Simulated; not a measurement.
VN

```
V N
1.0
     4.20986    0.00000    0.00000
     0.00000    4.20986    0.00000
     0.00000    0.00000    4.20986
V N
4 4
Direct
  0.00000 0.00000 0.00000
  0.50000 0.50000 0.00000
  0.50000 0.00000 0.50000
  0.00000 0.50000 0.50000
  0.50000 0.00000 0.00000
  0.00000 0.50000 0.00000
  0.00000 0.00000 0.50000
  0.50000 0.50000 0.50000
```

Space group Fm-3m; changed on purpose from its base cell (strained and moved within a subgroup); computed pressure about −18 GPa in this cell; computed without spin polarisation.

Level of theory: DFT PBE, scalar-relativistic, plane waves, PAW.

Core electrons are frozen (PAW), and the valence fields are smoothed inside the atomic spheres.

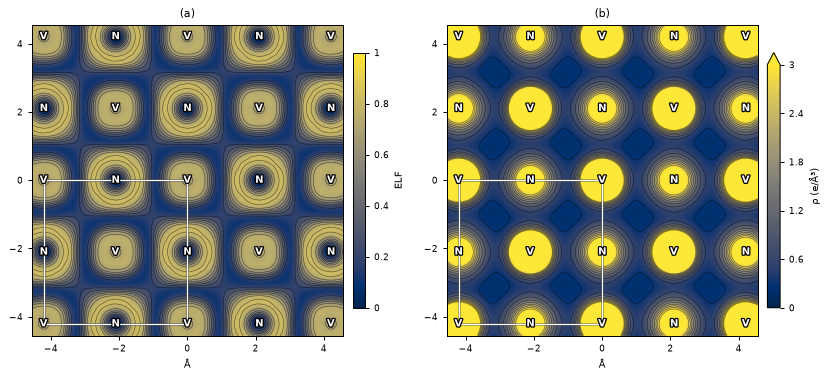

Figure 1. (a) electron localisation function; (b) valence charge density (pseudo) on the (100) plane of the conventional cell.

> Read the bonding off the picture.

The section cuts through V and N sites.
V–N (2.10 Å): ρ is about 0.51 e/Å³ halfway; the ELF peaks at about 0.80 in the valence shell of N, 0.7 Å from its nucleus, and is about 0.20 at the midpoint (no shared electron pair shows on this line).
Between the atoms the lowest density in this plane is 0.21 e/Å³.
The features right at V lie inside the PAW spheres, where the map follows smoothed inner orbitals and isn't to be read closely.

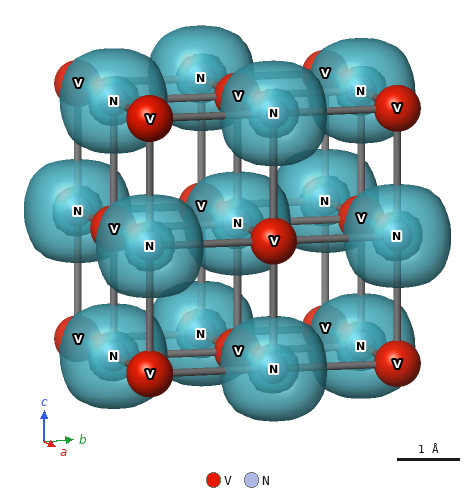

Figure 2. Isosurface of the electron localisation function at 0.65 (cyan), seen slightly off an axis. Core shells and regions of very low density are left out. Sticks mark near contacts.

> Identify the bonds, lone pairs and shells in this picture.

The ELF exceeds this value in four regions wrapped around N (the valence shell of each), counted in one cell of 8 atoms. Any copies at cell faces, edges or corners count once.

> Does the calculation give a band gap?

It has no gap at the Fermi level in this calculation; for some compounds with open d or f shells that is a failure of the functional, or of the magnetic order tried, and not a property.

Time and hardware: the PBE single point behind this (2 atoms in its input) took 3.5 s (wall time) on one thread of Arm Neoverse V2, with a peak memory of 0.32 GiB. Command: `dft run input.yaml --threads 1 --pin off --max-ram 2560MiB --backend cpu --events-out ev --progress --plain --runs-dir out`. The host was shared, so the time is rough. The program was a development build.
